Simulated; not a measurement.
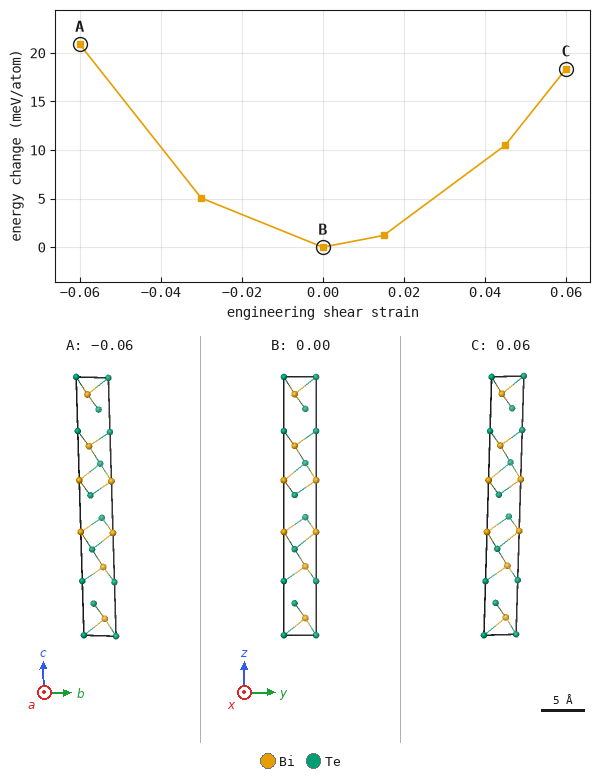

A scan of solid Bi$_{2}$Te$_{3}$ (R-3m): the cell is strained in shear in the yz plane, with the atoms kept at their fractional coordinates. x, y and z are the Cartesian axes of the input. The lettered frames are marked on the plot. A ball-and-stick model of the conventional cell (3 times the calculation's cell), seen along the a axis. Lengths and directions refer to the drawn axes.

These are results of DFT LDA, scalar-relativistic, plane waves, PAW, not measurements. (plane-wave cutoff 420 eV; k-point mesh 12 × 12 × 12; occupations gaussian; smearing width 0.03 eV; no spin polarisation). Energies (free energies at the smearing named) are counted from the cell as listed in its source, which wasn't relaxed.

**Describe the profile.**

Of the computed points the lowest is at the strain 0.00, 0.0 meV/atom. At the ends of the scan the energy is 20.9 meV/atom (−0.06) and 18.4 meV/atom (0.06). The unrelaxed reference is under a pressure of −1.8 GPa. The distortion takes the space group from R-3m to C2/m. At the strain −0.06 the cell of the drawing goes b 4.386 → 4.387 Å, c 30.497 → 30.511 Å, α 90.0° → 93.0°.

Cost: 6 of the runs behind this (LDA single point; inputs of 5 atoms) took 51 s to 2.2 min of wall time each (median 1.8 min), on one thread of Intel Xeon 6975P-C (Granite Rapids). Launch command: `dft run input.yaml --threads 1 --pin off --max-ram 2560MiB --backend cpu --events-out ev --progress --plain --runs-dir out`. The hosts were shared, and the program was a development build.
